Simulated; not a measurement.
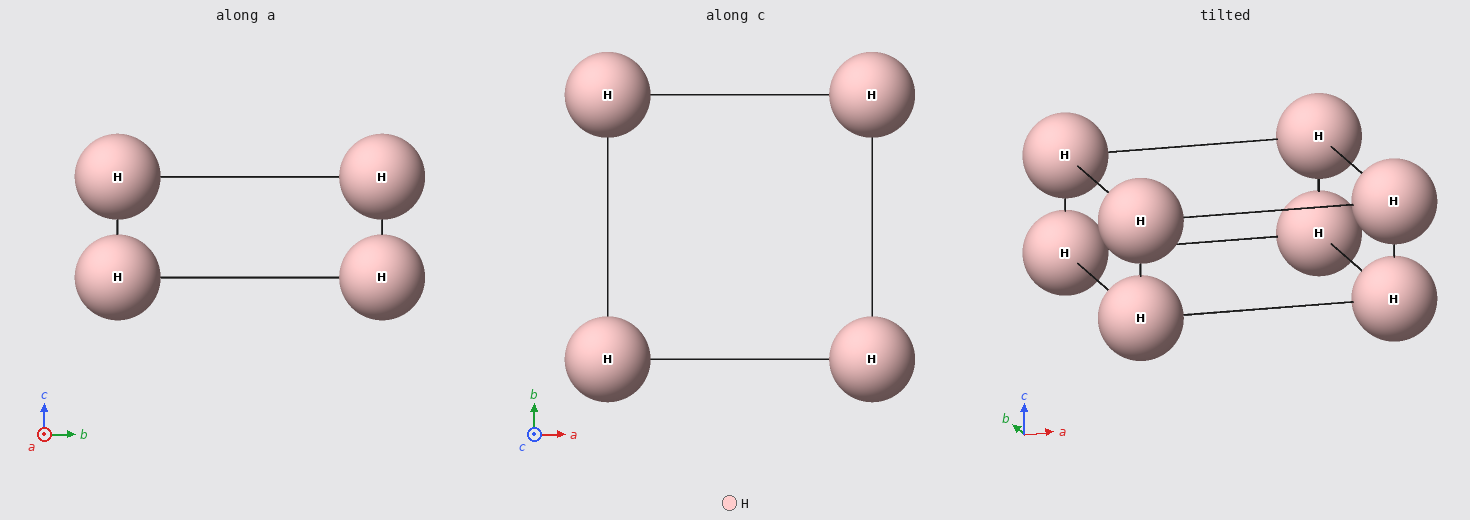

An orthographic spheres-only view of the structure, along the a axis, along the c axis and slightly off an axis. The parallelepiped is the conventional unit cell.

Cell dimensions are a = 2.728 Å, b = 2.728 Å, c = 1.039 Å, α = 90.00°, β = 90.00°, γ = 90.00°.

How many atoms belong to the cell?

Answer. 1 (hydrogen), counting shared atoms by their share.

Name the space group.

Answer. P4/mmm (No. 123), with H on 1a.

Starting structure: a structure listed in the Materials Project. The cell was then strained or its atoms displaced on purpose. A calculation with the program used it as input.

The PBE single point behind this needed 3.6 s of wall time on one thread (processor not recorded). The program was a development build.
